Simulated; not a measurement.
# Run report: TiB2, band-structure calculation

- system: TiB2 (3 atoms in the cell)
- method: DFT, PBEsol, all-electron LAPW, scalar-relativistic, no spin polarisation

The structure derives from an entry of the Crystallography Open Database. Figures and captions count atoms from 1; the log counts them from 0 in places.

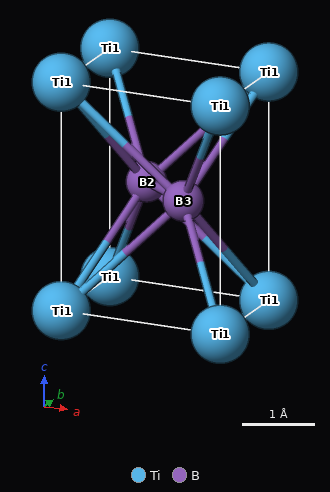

Fig. 1: The structure (ball-and-stick view of the cell of the calculation, seen slightly off an axis; atoms are numbered from 1 in the order of the input). An atom can appear more than once, as a periodic image. Near neighbours in the periodic cell (some may lie outside the picture): Ti has 12 B at 2.38 Å; B has 3 B at 1.75 Å and 6 Ti at 2.38 Å.

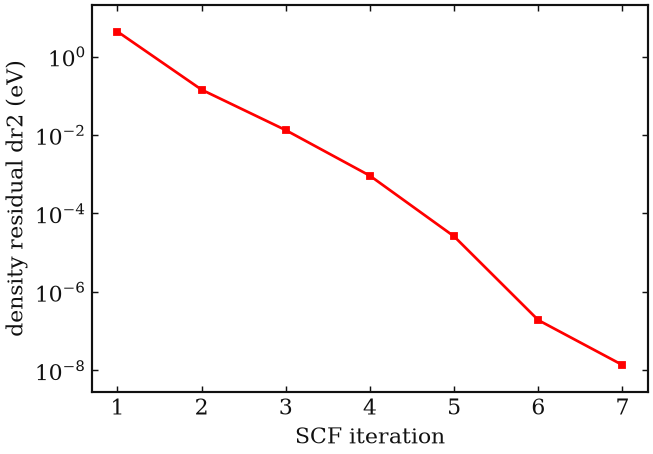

Fig. 2: Convergence of the self-consistent field: density residual dr2 against the SCF iteration. The residual falls at every step.

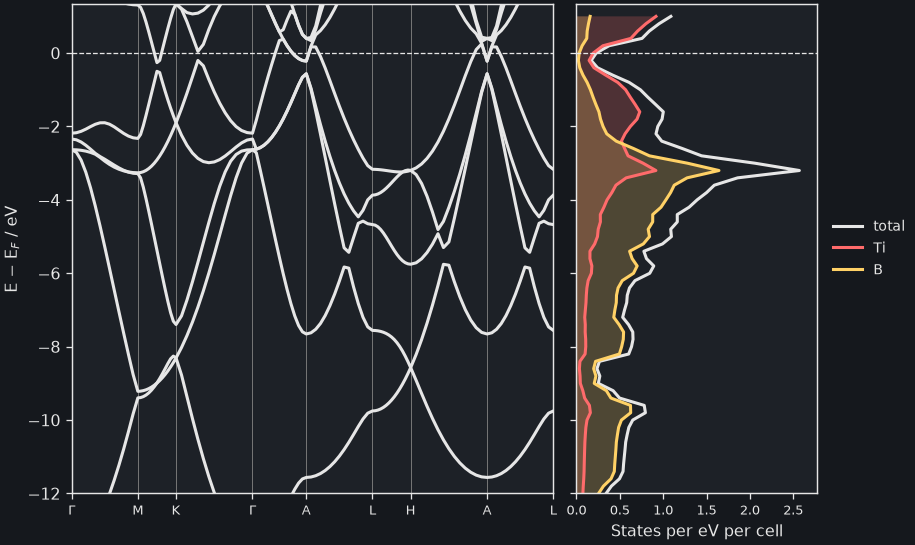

Fig. 3: Band structure along Γ–M–K–Γ–A–L–H–A–L and density of states (projected on atomic shells), with energies from the Fermi level. Bands cross the Fermi level: a metal at this level of theory.

These pictures come from the run below.

Input
```yaml
crystal:
  lattice:
    - [3.0291982016, 0.0, 0.0]
    - [-1.5145991008, 2.6233625957, 0.0]
    - [0.0, 0.0, 3.2284]
  atoms:
    - { symbol: Ti, position: [0.0, 0.0, 0.0] }
    - { symbol: B, position: [0.3333333333, 0.6666666667, 0.5] }
    - { symbol: B, position: [0.6666666667, 0.3333333333, 0.5] }
kpoints:
  mp_grid: { grid: [14, 14, 11] }
  band_path:
    path:
      - [0.0, 0.0, 0.0]
      - [0.5, 0.0, 0.0]
      - [0.3333333333, 0.3333333333, 0.0]
      - [0.0, 0.0, 0.0]
      - [0.0, 0.0, 0.5]
      - [0.5, 0.0, 0.5]
      - [0.3333333333, 0.3333333333, 0.5]
      - [0.0, 0.0, 0.5]
      - [0.5, 0.0, 0.5]
    npoints: 14
scf:
  occupations: { method: fermi_dirac, width: 0.03 }
hamiltonian:
  xc: pbesol
  pseudopotentials: { kind: all_electron, lapw: { basis_error: 0.001 } }
output:
  forces: true
  stress: true
  eigenvalues: true
  populations: true
  dos: { projected: true, de: 0.2, e_range: [-14, 8] }
```

Run as:
```bash
dft run input.yaml --threads 1 --pin off --max-ram 4096MiB --backend cpu --events-out ev --progress --plain --runs-dir out
```

Log
```
Ti: projections on atomic orbitals take those of the free atom 1s2 2s2 2p6 3s2 3p6 3d2 4s2, of charge +0.00 (hamiltonian.pseudopotentials.projection_atoms)
B: projections on atomic orbitals take those of the free atom 1s2 2s2 2p1, of charge +0.00 (hamiltonian.pseudopotentials.projection_atoms)
LAPW: plane waves up to 9.030 Å⁻¹, error target 1.0e-3 eV per atom; small_component_spin mean_spin; B in spheres of 0.874 Å, 5 of its electrons in bands, Dirac shells []; Ti in spheres of 1.240 Å, 18 of its electrons in bands, Dirac shells [] (how accurate: hamiltonian.pseudopotentials.lapw.basis_error, Limitations)
Engine: dft, aarch64-unknown-linux-gnu
Pseudopotentials: kind: all_electron
Pseudopotential: Ti, LAPW, valence charge 18, lapw/all_electron/scalar/gaussian/Ti, Koelling and Harmon's equation, gaussian nucleus
Pseudopotential: B, LAPW, valence charge 5, lapw/all_electron/scalar/gaussian/B, Koelling and Harmon's equation, gaussian nucleus
Functional definition: PBEsol
  exchange = pbesol_x
  correlation = pbesol_c
Crystal: 3 atoms, lattice volume = 25.655 Å³
Basis set: ecut = 310.6916534520061 eV, 327 PW (Γ), exchange–correlation at level 2
Bands: 18, of which v1, the nominal top of the filled ones, is band 14 counted from 1 (13 counted from 0)
Symmetry: 24 space group operations
Space group: P6/mmm (ITA 191), of the structure as read, at distance tolerance 2.9e-5 Å
k-points: 144 of 2156
Non-local potential: Ti, projectors of the file, none
Non-local potential: B, projectors of the file, none
Initial density: superposition of atomic densities (chi_scale 0.1, normalization cell, long waves kept (reshape's long-wave potential 0.00 eV rms))
Initial wavefunctions: plane waves of lowest kinetic energy (no species holds an atomic orbital)
Functional: x = pbesol(κ = 0.804, μ = 0.12345679012345678), c = pbesol(β = 0.046)
iter 1 solved again at ethr=1.55e-2 eV; its pass at ethr=1.00e-1 eV (dr2=4.34e0 eV) is discarded
SCF iter   1: F=—  HF=-24558.628999 eV  |F-HF|=—  |Δ(HF+E_count)|=         —  Δρ=9.84e-2  dr2=4.34e0  ethr=1.55e-2  ⟨swp⟩=2.0  Hψ=16972  notcnv=0
preconditioner: auto → none  [metal: Δε(μ)=0.028 eV  Ē_g=9.745 eV  σ=0.030 eV  W_gap=0.23  n_scr=8 (ndim 8)  ℏωp=23.2 eV  f_vac=0.000  D(μ)=0.55/eV (n_scr^D=2)  sad-step TF]
iter 2 solved again at ethr=5.15e-4 eV; its pass at ethr=1.55e-2 eV (dr2=1.44e-1 eV) is discarded
SCF iter   2: F=—  HF=-24557.015561 eV  |F-HF|=—  |Δ(HF+E_count)|=    1.61e0  Δρ=2.19e-2  dr2=1.43e-1  ethr=5.15e-4  ⟨swp⟩=2.1  Hψ=13394  notcnv=0
SCF iter   3: F=—  HF=-24556.864383 eV  |F-HF|=—  |Δ(HF+E_count)|=         —  Δρ=8.54e-3  dr2=1.33e-2  ethr=5.11e-4  ⟨swp⟩=3.0  Hψ=8287  notcnv=0
the basis was enlarged: its passes take 54.8 KiB over the memory plan, 1 of 1 planned eigensolver slots
SCF iter   4: F=—  HF=-24556.853044 eV  |F-HF|=—  |Δ(HF+E_count)|=   1.13e-2  Δρ=2.43e-3  dr2=9.15e-4  ethr=4.77e-5  ⟨swp⟩=3.0  Hψ=8108  notcnv=0
SCF iter   5: F=—  HF=-24556.852616 eV  |F-HF|=—  |Δ(HF+E_count)|=   4.27e-4  Δρ=3.67e-4  dr2=2.60e-5  ethr=3.27e-6  ⟨swp⟩=2.7  Hψ=7337  notcnv=0
SCF iter   6: F=—  HF=-24556.852609 eV  |F-HF|=—  |Δ(HF+E_count)|=   7.56e-6  Δρ=3.04e-5  dr2=1.91e-7  ethr=9.27e-8  ⟨swp⟩=2.1  Hψ=7226  notcnv=0
SCF iter   7: F=-24556.852609 eV  HF=-24556.852609 eV  |F-HF|=2.31e-8  |Δ(HF+E_count)|=   1.95e-8  Δρ=6.61e-6  dr2=1.37e-8  ethr=6.83e-10  ⟨swp⟩=2.9  Hψ=7518  notcnv=0
SCF 1 converged in 7 iterations: F = -24556.852609 eV  dr2 = 1.37e-8
NSCF: frozen V_eff on 113 k-points
SCF converged after 7 iterations
Free energy (F): -24556.852609 eV
Harris-Foulkes:  -24556.852609 eV  (|F-HF|=2.31e-8)
Internal energy: -24556.851511 eV  (E = F + TS)
E sigma→0 (E₀):  -24556.852060 eV
Entropy (-TS):   -0.001098 eV (-0.366 meV/atom)
Fermi energy:    15.566532 eV
--- Per-component energies (eV) ---
  E_band       = -3246.238853
  E_kinetic    = 24767.762637
  E_xc         = -1339.734157
  E_electrostatic = -47984.879990  (all electrons and nuclei)
  E_smearing   = -0.001098  (= −TS)
  E_closure    = 0.000000  (closes the sum)
  E_atoms      = -24532.065373  (free atoms, spherical and without spin; not in F)
  Σ components = -24556.852609   (vs F -24556.852609, Δ=0.00e0)
  Basis errors (estimates in eV, not in F): energy 3.9e-4 per atom: plane waves 3.6e-4 (1.9e-4 summed), levels above the bands 8.9e-74, relativity 6.2e-9, radial functions 3.8e-5, core shells 1.6e-7; eigenvalues (radial functions only) 3.5e-6; not estimated: angular momenta, meshes, grids; target (lapw.basis_error) 1.0e-3; muffin-tin radii B 0.874 Å, Ti 1.240 Å
--- Forces (eV/Å), atoms counted from 1 ---
  atom   1  Ti    -0.00000000     0.00000000     0.00000000
  atom   2  B      0.00000000    -0.00000000     0.00000000
  atom   3  B      0.00000000     0.00000000     0.00000000
  max |Σ_I F_I| component: 5.55e-17 eV/Å
--- Stress (GPa, compression-positive) ---
       -4.252985       0.000000       0.000000
        0.000000      -4.252985       0.000000
        0.000000       0.000000      -7.053775
  P = ⅓ Tr σ = -5.1866 GPa (-51.866 kbar)
--- Band table (eV; the first three rows and the last of 144) ---
  k-point 0: bands = ["-422.5742", "-422.5374", "-422.5374", "-156.3298", "-156.3123", "-41.1361", "-17.6043", "-17.2864", "-17.2864", "2.0550", "12.9342", "12.9342", "13.2245", "13.3833", "17.4379", "17.4379", "19.2168", "19.2168"]
  k-point 1: bands = ["-422.5742", "-422.5374", "-422.5374", "-156.3298", "-156.3123", "-41.1349", "-17.6209", "-17.2851", "-17.2851", "2.1659", "12.1333", "13.0215", "13.0215", "14.3606", "17.1589", "17.1589", "19.0242", "19.0242"]
  k-point 2: bands = ["-422.5742", "-422.5374", "-422.5374", "-156.3298", "-156.3123", "-41.1317", "-17.6651", "-17.2816", "-17.2816", "2.4847", "10.9079", "13.2806", "13.2806", "15.2892", "16.5815", "16.5815", "18.4940", "18.4940"]
  k-point 143: bands = ["-422.5742", "-422.5374", "-422.5374", "-156.3218", "-156.3203", "-41.0594", "-17.6978", "-17.5749", "-17.5133", "6.6905", "7.3125", "9.8178", "12.3481", "12.3846", "18.0487", "19.5035", "19.6530", "20.0648"]
--- Löwdin populations: 3 sites ---
  site symbol       q [e]
     0     Ti     21.1336
     1      B      5.4154
     2      B      5.4154
  spilling = 0.001110 (of n_electrons = 32.000000)
```

File dos.tsv
```
# E-E_F[eV]	g_bin_mean(E)[states/eV]	N(E)
# format = dft-dos/2
# fermi_ev = 15.566532
# fermi_mp_grid = 14 14 11
# fermi_mp_shift = 0 0 0
# tetrahedron_fermi_ev = 15.628613
# g_bin_mean(E): the states in a bin one row spacing wide, centred on E, divided by that spacing. States that the method places at a single energy (under output.dos.method: tetrahedron, those of a tetrahedron whose four corners have one energy) are counted whole in the row whose bin holds that energy (on the edge of two bins, in the lower row). The sum of g_bin_mean over a run of rows, times the row spacing, is the number of states from half a spacing under the first of them to half a spacing over the last (a plain sum, not the trapezoid rule).
-14.000000	0.000000e0	1.800000e1
-13.800000	0.000000e0	1.800000e1
-13.600000	1.312328e-5	1.800000e1
-13.400000	4.884658e-2	1.800236e1
-13.200000	1.103710e-1	1.801945e1
-13.000000	1.516147e-1	1.804608e1
-12.800000	1.889769e-1	1.808026e1
-12.600000	2.237218e-1	1.812143e1
-12.400000	2.610077e-1	1.816979e1
-12.200000	2.987825e-1	1.822587e1
-12.000000	3.417654e-1	1.828946e1
-11.800000	4.025704e-1	1.836368e1
-11.600000	4.960510e-1	1.845141e1
-11.400000	5.371955e-1	1.855839e1
-11.200000	5.433531e-1	1.866624e1
-11.000000	5.516287e-1	1.877603e1
-10.800000	5.601665e-1	1.888692e1
-10.600000	5.677582e-1	1.899970e1
-10.400000	5.846426e-1	1.911473e1
-10.200000	6.040791e-1	1.923345e1
-10.000000	6.489073e-1	1.935778e1
-9.800000	7.952077e-1	1.949567e1
-9.600000	7.816516e-1	1.967214e1
-9.400000	4.966359e-1	1.979260e1
-9.200000	4.230366e-1	1.989046e1
-9.000000	2.519895e-1	1.994921e1
-8.800000	2.696378e-1	2.000108e1
-8.600000	2.363790e-1	2.005268e1
-8.400000	2.651230e-1	2.009807e1
-8.200000	6.026636e-1	2.018898e1
-8.000000	6.352020e-1	2.031121e1
-7.800000	6.523660e-1	2.044199e1
-7.600000	6.495070e-1	2.056927e1
-7.400000	6.012470e-1	2.069789e1
-7.200000	5.330886e-1	2.081095e1
-7.000000	5.544651e-1	2.091753e1
-6.800000	5.795410e-1	2.103168e1
-6.600000	5.859619e-1	2.114812e1
-6.400000	6.113441e-1	2.126710e1
-6.200000	6.750468e-1	2.139459e1
-6.000000	8.450900e-1	2.154320e1
-5.800000	8.917151e-1	2.172262e1
-5.600000	8.073540e-1	2.189740e1
-5.400000	7.774572e-1	2.204803e1
-5.200000	9.924044e-1	2.222228e1
-5.000000	1.095335e0	2.243738e1
-4.800000	1.087091e0	2.265382e1
-4.600000	1.163158e0	2.288244e1
-4.400000	1.162631e0	2.310857e1
-4.200000	1.299329e0	2.335724e1
-4.000000	1.391438e0	2.362565e1
-3.800000	1.501590e0	2.391664e1
-3.600000	1.590010e0	2.422150e1
-3.400000	1.858528e0	2.456030e1
-3.200000	2.571076e0	2.501875e1
-3.000000	2.056341e0	2.550359e1
-2.800000	1.443613e0	2.583416e1
-2.600000	1.220145e0	2.609863e1
-2.400000	9.838414e-1	2.631803e1
-2.200000	9.175197e-1	2.650397e1
-2.000000	9.380951e-1	2.668873e1
-1.800000	9.874218e-1	2.688063e1
-1.600000	1.001519e0	2.708147e1
-1.400000	9.124806e-1	2.727472e1
-1.200000	8.221975e-1	2.744788e1
-1.000000	7.377795e-1	2.760353e1
-0.800000	6.082115e-1	2.774177e1
-0.600000	4.173132e-1	2.784352e1
-0.400000	2.428448e-1	2.790784e1
-0.200000	1.698144e-1	2.794650e1
0.000000	2.273307e-1	2.798367e1
0.200000	3.760539e-1	2.803527e1
0.400000	7.562168e-1	2.815587e1
0.600000	8.401677e-1	2.831638e1
0.800000	9.526034e-1	2.849568e1
1.000000	1.088732e0	2.869805e1
1.200000	1.328231e0	2.893647e1
1.400000	1.594091e0	2.923214e1
1.600000	1.755600e0	2.956510e1
1.800000	1.973366e0	2.993846e1
2.000000	2.223012e0	3.035485e1
2.200000	2.510912e0	3.083729e1
2.400000	2.455443e0	3.134102e1
2.600000	2.250823e0	3.178522e1
2.800000	3.335047e0	3.231616e1
3.000000	3.245086e0	3.306377e1
3.200000	1.917737e0	3.355437e1
3.400000	1.490055e0	3.388396e1
3.600000	1.366509e0	3.416231e1
3.800000	1.408759e0	3.444128e1
4.000000	1.286871e0	3.471375e1
4.200000	1.051240e0	3.494693e1
4.400000	1.360644e0	3.515259e1
4.600000	1.405524e0	3.549099e1
4.800000	6.144961e-1	3.567562e1
5.000000	3.649549e-1	3.576549e1
5.200000	2.618190e-1	3.582691e1
5.400000	2.022189e-1	3.587277e1
5.600000	1.568475e-1	3.590833e1
5.800000	1.228343e-1	3.593601e1
6.000000	9.569155e-2	3.595785e1
6.200000	7.278298e-2	3.597459e1
6.400000	5.386165e-2	3.598701e1
6.600000	3.954614e-2	3.599708e1
6.800000	0.000000e0	3.600000e1
7.000000	0.000000e0	3.600000e1
7.200000	0.000000e0	3.600000e1
7.400000	0.000000e0	3.600000e1
7.600000	0.000000e0	3.600000e1
7.800000	0.000000e0	3.600000e1
8.000000	0.000000e0	3.600000e1
```

File populations.tsv
```
# site	symbol	l	j	q
# orbitals = lowdin
# n_electrons = 32.000000
# spilling = 0.001110
# projection_atom_Ti: 1s2 2s2 2p6 3s2 3p6 3d2 4s2
# projection_atom_B: 1s2 2s2 2p1
0	Ti	0_1S	-	1.999953
0	Ti	0_2S	-	1.997292
0	Ti	0_3S	-	1.933153
0	Ti	0_4S	-	0.305107
0	Ti	1_2P	-	5.999971
0	Ti	1_3P	-	5.988834
0	Ti	2_3D	-	2.909312
1	B	0_1S	-	1.986603
1	B	0_2S	-	0.754594
1	B	1_2P	-	2.674226
2	B	0_1S	-	1.986603
2	B	0_2S	-	0.754594
2	B	1_2P	-	2.674226
```

Results in brief

| quantity | value |
| --- | --- |
| outcome | converged |
| space group (tolerance 0.01 Å) | P6/mmm (191) |
| electrons in bands | 28 |
| free energy | −24556.8526 eV |
| Fermi energy | 15.567 eV |
| pressure | −5.19 GPa |
| electronic character | metal |
| largest force (length of the vector) | under 0.001 eV/Å |
| hardware | 1 thread of Arm Neoverse V1, 24 GiB of memory available, shared host |
| wall time | 26 s |
| peak memory | 0.43 GiB |

Notes

The cell is under a tension of 5.2 GPa at this level, so it is not at its volume of zero pressure.
